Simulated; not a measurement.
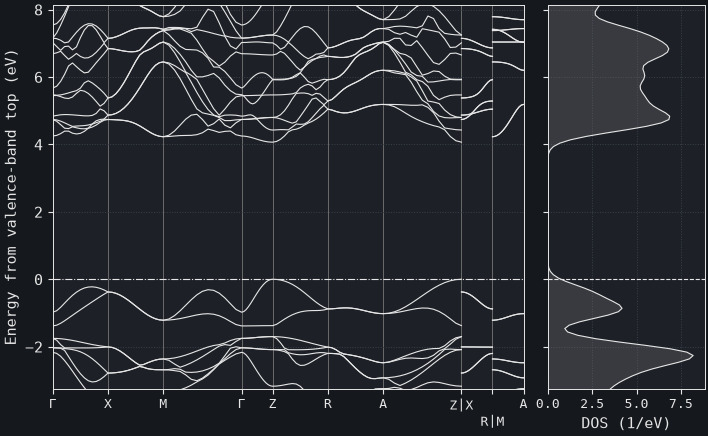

Band structure and density of states. Energies are counted from the top of the valence band. The DOS curve is built from the levels of the k mesh with Gaussians 0.55 eV wide, which also blur the band edges; ripples of that width can come from the mesh.

Input of the run:

```yaml
crystal:
  lattice:
    - [3.851, 0.0, 0.0]
    - [0.0, 3.851, 0.0]
    - [0.0, 0.0, 6.861]
  atoms:
    - { symbol: Ca, position: [0.5, 0.0, 0.854] }
    - { symbol: Ca, position: [0.0, 0.5, 0.146] }
    - { symbol: Cl, position: [0.5, 0.0, 0.305] }
    - { symbol: Cl, position: [0.0, 0.5, 0.695] }
    - { symbol: H, position: [0.5, 0.5, 0.0] }
    - { symbol: H, position: [0.0, 0.0, 0.0] }
hamiltonian:
  xc: lda
  pseudopotentials: { kind: paw }
kpoints:
  mp_grid: { grid: [7, 7, 4] }
  band_path:
    path:
      - [[0.0, 0.0, 0.0], [0.0, 0.5, 0.0], [0.5, 0.5, 0.0], [0.0, 0.0, 0.0], [0.0, 0.0, 0.5], [0.0, 0.5, 0.5], [0.5, 0.5, 0.5], [0.0, 0.0, 0.5]]
      - [[0.0, 0.5, 0.0], [0.0, 0.5, 0.5]]
      - [[0.5, 0.5, 0.0], [0.5, 0.5, 0.5]]
    npoints: 14
scf:
  occupations: { method: fermi_dirac, width: 0.05 }
  n_extra_bands: 15
output:
  forces: true
  stress: true
  eigenvalues: true
  fatbands: true
```

System: CaHCl, space group P4/nmm, 6 atoms in the cell.

Computed with an electronic-structure code: LDA, built-in PAW, no spin polarisation, no spin-orbit coupling, 7×7×4 k mesh, 420 eV cutoff.

Is there a gap? Give its size, its kind and where the band edges lie.

Answer. An insulator. The gap along this path is 4.07 eV and direct: both edges lie at Z.

Where is the tallest peak of the filled states in the window?

Answer. Within the window shown, the tallest peak of the filled states lies 2.3 eV under the valence-band top, at about 8.2 states per eV and cell.

How many bands meet at the valence-band top?

Answer. The top valence level at Z is a single band, not degenerate (spin aside).

What are the direct gaps at X, M and R?

Answer. The direct gaps are 5.12 eV at X, 5.44 eV at M and 5.93 eV at R.

The PAW data sets were made with another functional. LDA, GGA and most meta-GGA functionals understate gaps.

A run of the LDA band structure behind this (6 atoms in its input) took 15 s on one thread of Intel Xeon at 2.3 GHz. Command: `dft run input.yaml --threads 1 --pin off --max-ram 3584MiB --backend cpu --events-out ev --progress --plain --runs-dir out`. The host was shared with other jobs. The program was a development build.
